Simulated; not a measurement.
**Zn7S8: geometry relaxation (part 2 of 2)**

Continued. System: Zn7S8 (defect cell, 15 atoms in the cell). Method: DFT PBE, scalar-relativistic, plane waves, PAW, no spin polarisation; cutoff 420 eV, 2×2×2 k-mesh, Gaussian smearing of 0.01 eV. The structure derives from a Materials Project entry. It belongs to a series of runs on one base structure; here: Zn vacancy (site a), charge +0, atoms relaxed at the host's cell, started again with a moment of 0 μB.

Geometry of the input (Å; fractional positions):
```
0.0000  5.4423  -5.4423
5.4423  5.4423  0.0000
5.4423  0.0000  -5.4423
Zn 0.0030  -0.0037  0.0018
Zn 0.4955  0.5039  0.0051
Zn 0.4988  -0.0037  0.0019
Zn 0.0031  0.5006  0.4975
Zn 0.0064  -0.0071  0.4943
Zn 0.4988  0.5006  0.4976
Zn 0.5009  -0.0016  0.4997
S  0.1279  0.1217  0.1225
S  0.1237  0.6254  0.1267
S  0.6253  0.1257  0.1236
S  0.6242  0.6254  0.1267
S  0.1248  0.1229  0.6241
S  0.1279  0.6212  0.6231
S  0.6282  0.1229  0.6241
S  0.6254  0.6223  0.6270
```

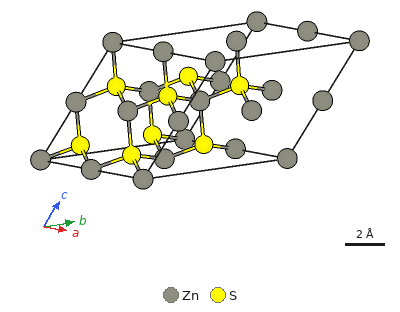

Fig. 1: The geometry at step 2 of the log (ball-and-stick view of the cell of the calculation, seen at an oblique angle).

Output, continued
```
--- Forces (eV/Å), atoms counted from 1 ---
  atom   1  Zn     0.00000077     0.00001162    -0.00052157
  atom   2  Zn    -0.00104744    -0.00003489    -0.00000667
  atom   3  Zn     0.00000408    -0.00060847    -0.00002144
  atom   4  Zn     0.00006234     0.00060349    -0.00002950
  atom   5  Zn     0.00099316    -0.00003875    -0.00001296
  atom   6  Zn     0.00002699     0.00001353     0.00053318
  atom   7  Zn    -0.00003067     0.00005723     0.00003229
  atom   8  S      0.00073549    -0.00018352    -0.00024548
  atom   9  S     -0.00071778     0.00016376    -0.00020800
  atom  10  S     -0.00162060     0.00099514     0.00094143
  atom  11  S     -0.00069584    -0.00017962     0.00021226
  atom  12  S      0.00162330    -0.00093768     0.00089851
  atom  13  S      0.00062291     0.00024648     0.00027761
  atom  14  S      0.00164204     0.00089344    -0.00089347
  atom  15  S     -0.00158850    -0.00101658    -0.00096285
  max |Σ_I F_I| component: 1.48e-5 eV/Å
--- Band table (eV; the first three rows and the last of 8) ---
  k-point 0: bands = ["-8.1473", "-7.3164", "-7.3164", "-7.3163", "-7.1873", "-6.9363", "-6.9363", "-6.9362", "-1.5979", "-1.5977", "-1.5977", "-1.5543", "-1.5542", "-1.5444", "-1.5333", "-1.5331", "-1.5331", "-1.4929", "-1.4929", "-1.4234", "-1.4232", "-1.4232", "-1.3179", "-1.3177", "-1.3177", "-1.1634", "-1.1633", "-1.1607", "-1.1607", "-1.1603", "-1.1505", "-1.1505", "-1.1503", "-1.1092", "-1.1016", "-1.1014", "-1.0333", "-1.0333", "-1.0331", "-0.9775", "-0.9704", "-0.9704", "-0.9703", "-0.3020", "-0.3019", "-0.3019", "-0.1190", "0.1743", "0.1745", "1.8634", "2.6108", "2.6108", "2.6108", "2.8542", "2.8542", "2.8549", "3.8716", "3.8718", "3.9143", "3.9143", "3.9143", "4.2124", "4.2125", "4.2125", "4.8391", "4.8391", "4.8393", "6.9675", "8.0412", "8.0413", "8.0422", "8.4324", "8.5668", "8.5685", "8.5687", "8.9196", "8.9197", "11.2810", "11.2811", "11.2821", "11.2827"]
  k-point 1: bands = ["-7.8273", "-7.6825", "-7.2519", "-7.2518", "-7.1623", "-7.0230", "-7.0229", "-7.0013", "-1.5641", "-1.5640", "-1.5540", "-1.5390", "-1.5383", "-1.5382", "-1.5205", "-1.5205", "-1.4811", "-1.4802", "-1.4801", "-1.4466", "-1.4151", "-1.4151", "-1.4079", "-1.3701", "-1.3188", "-1.3188", "-1.2963", "-1.2961", "-1.2734", "-1.1769", "-1.1769", "-1.1624", "-1.1622", "-1.1421", "-1.1342", "-1.1219", "-1.1217", "-1.0580", "-1.0579", "-1.0198", "-1.0064", "-1.0063", "-0.9668", "0.2850", "0.2854", "0.3261", "0.4187", "0.4187", "1.4837", "1.9254", "2.1959", "2.3856", "2.3859", "2.5200", "2.5200", "2.6069", "3.1716", "3.1720", "3.1754", "3.2499", "3.5968", "3.5971", "3.6531", "4.2504", "4.2506", "4.6063", "4.6064", "8.1643", "8.4464", "9.0552", "9.0566", "9.1111", "9.4153", "9.4170", "10.4542", "10.6991", "10.7013", "10.7059", "10.8552", "10.8569", "11.6322"]
  k-point 2: bands = ["-7.8273", "-7.6825", "-7.2519", "-7.2518", "-7.1623", "-7.0230", "-7.0228", "-7.0013", "-1.5641", "-1.5640", "-1.5539", "-1.5390", "-1.5383", "-1.5382", "-1.5205", "-1.5205", "-1.4811", "-1.4802", "-1.4801", "-1.4466", "-1.4151", "-1.4151", "-1.4079", "-1.3701", "-1.3188", "-1.3188", "-1.2963", "-1.2961", "-1.2734", "-1.1769", "-1.1769", "-1.1624", "-1.1622", "-1.1421", "-1.1342", "-1.1219", "-1.1217", "-1.0580", "-1.0579", "-1.0197", "-1.0064", "-1.0064", "-0.9667", "0.2850", "0.2853", "0.3260", "0.4187", "0.4188", "1.4837", "1.9254", "2.1960", "2.3856", "2.3860", "2.5201", "2.5201", "2.6069", "3.1715", "3.1720", "3.1754", "3.2498", "3.5968", "3.5972", "3.6532", "4.2504", "4.2505", "4.6063", "4.6064", "8.1643", "8.4463", "9.0552", "9.0567", "9.1110", "9.4152", "9.4168", "10.4538", "10.6991", "10.7015", "10.7058", "10.8553", "10.8571", "11.6321"]
  k-point 7: bands = ["-7.8273", "-7.6825", "-7.2518", "-7.2518", "-7.1623", "-7.0229", "-7.0228", "-7.0014", "-1.5641", "-1.5640", "-1.5539", "-1.5390", "-1.5383", "-1.5382", "-1.5205", "-1.5205", "-1.4811", "-1.4802", "-1.4802", "-1.4466", "-1.4152", "-1.4151", "-1.4078", "-1.3701", "-1.3188", "-1.3188", "-1.2962", "-1.2961", "-1.2734", "-1.1769", "-1.1769", "-1.1624", "-1.1622", "-1.1421", "-1.1342", "-1.1219", "-1.1217", "-1.0581", "-1.0579", "-1.0197", "-1.0065", "-1.0064", "-0.9667", "0.2849", "0.2853", "0.3260", "0.4187", "0.4187", "1.4837", "1.9254", "2.1960", "2.3856", "2.3859", "2.5201", "2.5201", "2.6069", "3.1715", "3.1719", "3.1754", "3.2498", "3.5969", "3.5971", "3.6532", "4.2504", "4.2505", "4.6063", "4.6064", "8.1643", "8.4463", "9.0553", "9.0566", "9.1110", "9.4150", "9.4170", "10.4538", "10.6993", "10.7014", "10.7057", "10.8554", "10.8570", "11.6321"]
--- Relaxed structure (3 steps of the walk, 3 accepted, 0 SCFs on fresh bases) ---
  F+E_penalty+E_count = -30458.62354849 eV   max|allowed force component| = 1.641e-3 eV/Å
  atoms:
    - { symbol: Zn, position: [0.004937893995718944, -0.005572745448788507, 0.0037289077734166216] }
    - { symbol: Zn, position: [0.4967194183130411, 0.5026510859123211, 0.003907953685656218] }
    - { symbol: Zn, position: [0.49690150179650716, -0.0055690060009297715, 0.0037242131559082903] }
    - { symbol: Zn, position: [0.004946712430609734, 0.5024697631766869, 0.49568946463160524] }
    - { symbol: Zn, position: [0.00513320116982896, -0.005770727200257064, 0.4955026612675998] }
    - { symbol: Zn, position: [0.4968856558048136, 0.5024714107358899, 0.49569071542067533] }
    - { symbol: Zn, position: [0.5009170864489898, -0.0015552641403021594, 0.49971577472141554] }
    - { symbol: S, position: [0.12594966224349824, 0.1235063536926842, 0.12458814310841683] }
    - { symbol: S, position: [0.12580015035180311, 0.6234780004445617, 0.12474323897126213] }
    - { symbol: S, position: [0.6262653553493701, 0.12393821544646488, 0.1235244521208323] }
    - { symbol: S, position: [0.6259736186955853, 0.6234790646194975, 0.12474418607530519] }
    - { symbol: S, position: [0.12473045496173019, 0.12379397780776402, 0.6250579543232717] }
    - { symbol: S, position: [0.12593416526226864, 0.6233090180757572, 0.6248170129634905] }
    - { symbol: S, position: [0.6264151531623249, 0.12379438144632016, 0.625055660507755] }
    - { symbol: S, position: [0.6262696777139105, 0.6222582240323299, 0.6251988678733895] }
```

Trajectory as extended XYZ (Å, eV, eV/Å), 3 frames, from step=1 to step=3
```
15
Lattice="0.0000 5.4423 -5.4423 5.4423 5.4423 0.0000 5.4423 0.0000 -5.4423" Properties=species:S:1:pos:R:3:forces:R:3 step=1 energy=-30458.61929
Zn   -0.0100   -0.0037   -0.0264   -0.0001   0.0008  -0.0464
Zn    2.7705    5.4389   -2.7244    0.0541  -0.0003  -0.0004
Zn   -0.0102    2.6942   -2.7246    0.0003  -0.0450   0.0003
Zn    5.4324    2.7416   -2.7247   -0.0003   0.0435   0.0002
Zn    2.6514   -0.0035   -2.7248   -0.0529   0.0003   0.0008
Zn    5.4323    5.4388   -5.4224   -0.0005   0.0005   0.0453
Zn    2.7112    2.7177   -5.4458   -0.0006   0.0002   0.0002
S     1.3292    1.3583   -1.3626    0.0702  -0.0063  -0.0067
S     4.0931    4.0770   -1.3626   -0.0704   0.0068  -0.0062
S     1.3569    4.0874   -4.0757   -0.0032  -0.0026  -0.0020
S     4.0929    6.8006   -4.0866   -0.0696  -0.0063   0.0064
S     4.0655    1.3481   -4.0760    0.0027   0.0007  -0.0009
S     6.7718    4.0768   -4.0869    0.0708   0.0064   0.0063
S     4.0654    4.0874   -6.8155    0.0026  -0.0009   0.0005
S     6.7991    6.7903   -6.8156   -0.0032   0.0023   0.0023
15
Lattice="0.0000 5.4423 -5.4423 5.4423 5.4423 0.0000 5.4423 0.0000 -5.4423" Properties=species:S:1:pos:R:3:forces:R:3 step=2 energy=-30458.62266
Zn   -0.0100   -0.0036   -0.0370   -0.0001   0.0004  -0.0315
Zn    2.7621    5.4389   -2.7244    0.0279  -0.0002  -0.0003
Zn   -0.0101    2.6840   -2.7246    0.0002  -0.0314   0.0001
Zn    5.4323    2.7516   -2.7247   -0.0002   0.0306   0.0001
Zn    2.6598   -0.0034   -2.7247   -0.0268   0.0001   0.0004
Zn    5.4323    5.4388   -5.4120   -0.0003   0.0003   0.0310
Zn    2.7112    2.7177   -5.4458   -0.0005   0.0001   0.0002
S     1.3422    1.3583   -1.3628    0.0220  -0.0046  -0.0048
S     4.0801    4.0771   -1.3628   -0.0224   0.0048  -0.0046
S     1.3506    4.0851   -4.0783    0.0035  -0.0045  -0.0043
S     4.0800    6.8005   -4.0863   -0.0221  -0.0047   0.0048
S     4.0717    1.3503   -4.0783   -0.0034   0.0038  -0.0038
S     6.7848    4.0769   -4.0866    0.0224   0.0045   0.0046
S     4.0717    4.0851   -6.8131   -0.0035  -0.0037   0.0037
S     6.7928    6.7927   -6.8132    0.0032   0.0044   0.0044
15
Lattice="0.0000 5.4423 -5.4423 5.4423 5.4423 0.0000 5.4423 0.0000 -5.4423" Properties=species:S:1:pos:R:3:forces:R:3 step=3 energy=-30458.62355
Zn   -0.0100   -0.0035   -0.0472    0.0000   0.0000  -0.0005
Zn    2.7569    5.4389   -2.7246   -0.0010   0.0000   0.0000
Zn   -0.0100    2.6740   -2.7246    0.0000  -0.0006   0.0000
Zn    5.4323    2.7615   -2.7246    0.0001   0.0006   0.0000
Zn    2.6653   -0.0035   -2.7246    0.0010   0.0000   0.0000
Zn    5.4323    5.4388   -5.4019    0.0000   0.0000   0.0005
Zn    2.7111    2.7177   -5.4458    0.0000   0.0001   0.0000
S     1.3502    1.3576   -1.3635    0.0007  -0.0002  -0.0002
S     4.0721    4.0778   -1.3635   -0.0007   0.0002  -0.0002
S     1.3468    4.0828   -4.0806   -0.0016   0.0010   0.0009
S     4.0721    6.7999   -4.0856   -0.0007  -0.0002   0.0002
S     4.0755    1.3525   -4.0806    0.0016  -0.0009   0.0009
S     6.7927    4.0776   -4.0858    0.0006   0.0002   0.0003
S     4.0755    4.0829   -6.8109    0.0016   0.0009  -0.0009
S     6.7890    6.7949   -6.8109   -0.0016  -0.0010  -0.0010
```

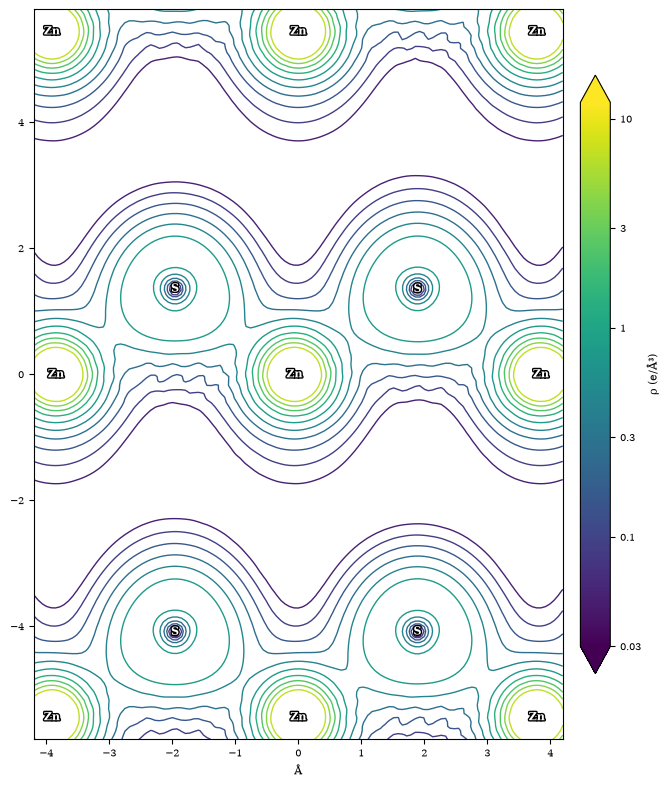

Fig. 2: Valence charge density (pseudo) on the (11̄0) plane of the calculation cell. The section cuts through Zn and S sites. Zn–S (2.33 Å): ρ at the midpoint is about 0.52 e/Å³. Zn–S (2.38 Å): ρ at the midpoint is about 0.48 e/Å³. Away from the nuclei the density in this plane falls to 0.01 e/Å³ at its lowest. The fields are those of the smooth PAW valence density.

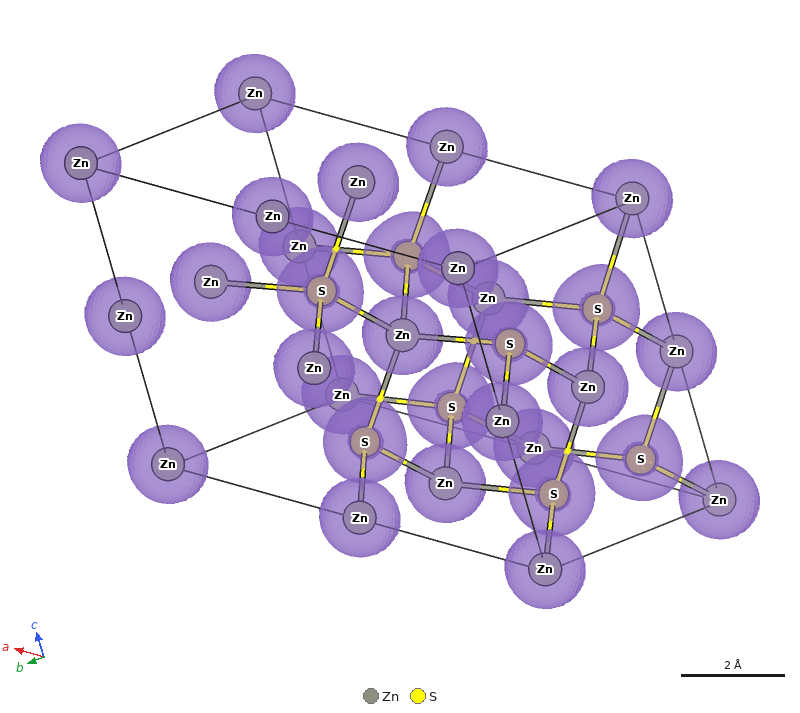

Fig. 3: Isosurface of the valence charge density (pseudo) at 0.8 e/Å³ (purple), seen at an oblique angle. Sticks mark near contacts. The outline is the calculation cell. At this value the density breaks into separate islands; it holds about 60 % of the electrons treated as valence. It is pinched off along the Zn–S (2.33 Å) and Zn–S (2.38 Å) contacts. On the grid the lowest density along these lines, outside the cores, is 0.48 e/Å³ (Zn–S, 2.33 Å) and 0.44 e/Å³ (Zn–S, 2.38 Å).

Results in brief

```json
{"quantity": "outcome", "value": "converged"}
{"quantity": "electrons treated", "value": "132"}
{"quantity": "free energy", "value": "−30458.6235 eV"}
{"quantity": "Fermi energy", "value": "4.604 eV"}
{"quantity": "gap on the k-point mesh", "value": "none (metallic)"}
{"quantity": "final volume", "value": "322.39 Å³"}
{"quantity": "largest force (length of the vector) at the end", "value": "0.002 eV/Å"}
{"quantity": "wall time", "value": "76 s (CPU time 2.2 min)"}
{"quantity": "peak memory", "value": "1 GiB"}
```

Notes

The k-point mesh may be coarse for a cell of this size, so the results may not be converged.

Hardware used: 4 threads of AMD EPYC (Zen 3). The machine was shared with other jobs. The program was a development build.
